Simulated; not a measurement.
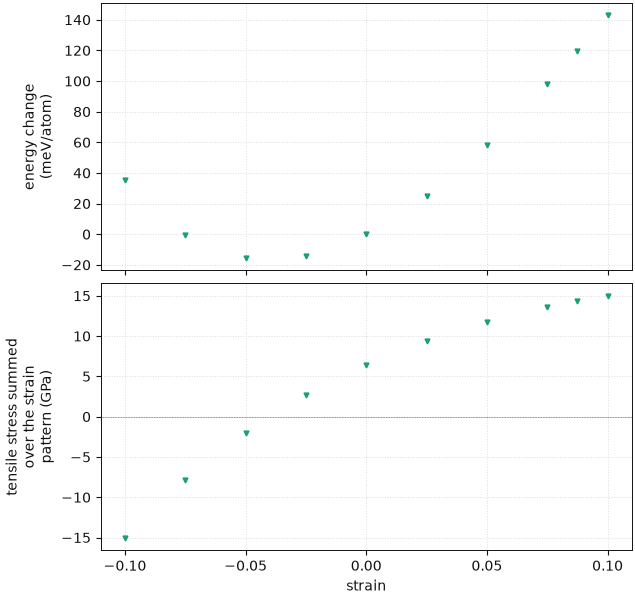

The picture above shows the energy change and tensile stress summed over the strain pattern against strain for SnO, space group Pmn2_1 (No. 31).

Structure:
```xyz
4
Lattice="3.3550 0.0000 0.0000 0.0000 5.6741 0.0000 0.0000 0.0000 4.2220" Properties=species:S:1:pos:R:3 pbc="T T T"
Sn    0.0000    1.3159    2.1665
Sn    1.6775    4.3582    0.0555
O     0.0000    5.0570    3.1110
O     1.6775    0.6171    1.0000
```

Method: homogeneous strain of a crystal along one Voigt pattern with engineering shear, fractional coordinates fixed, by plane-wave density functional theory with PAW datasets, free energies less that of the undisturbed cell; scalar-relativistic. Level: LDA, no spin polarisation.

```tsv
setting	value
wave cutoff	420 eV
k mesh	8×6×6
occupations	Gaussian
smearing width	0.05 eV
k shift	(0, 0, 0) (mesh steps)
start	as given
strain pattern	(1, 0, 0, 0, 0, 0) (xx yy zz yz xz xy with engineering shear)
```

> Is the starting structure at a minimum along this coordinate?

No: the energy falls towards negative values, so the start isn't a stationary minimum along this path.

> Where is the energy change lowest, and are there other minima?

The lowest computed point is at strain −0.0500 (−16 meV/atom), in a single well.

Keep in mind: reference crystal is not relaxed.

The computed values:

| strain | energy change (meV/atom) | tensile stress summed over the strain pattern (GPa) |
| --- | --- | --- |
| −0.1000 | 35 | −15.1 |
| −0.0750 | 0 | −7.9 |
| −0.0500 | −16 | −2.0 |
| −0.0250 | −14 | 2.6 |
| 0.0000 | 0 | 6.4 |
| 0.0250 | 25 | 9.4 |
| 0.0500 | 58 | 11.7 |
| 0.0750 | 98 | 13.6 |
| 0.0875 | 120 | 14.4 |
| 0.1000 | 143 | 15.0 |

Cost: 10 of the runs behind this (LDA single point; inputs of 4 atoms) took 12 to 22 s of wall time each (median 16 s), on one thread of Arm Neoverse V1. Launch command: `dft run input.yaml --threads 1 --pin off --max-ram 2560MiB --backend cpu --events-out ev --progress --plain --runs-dir out`. The hosts were shared with other jobs. The program was a development build.
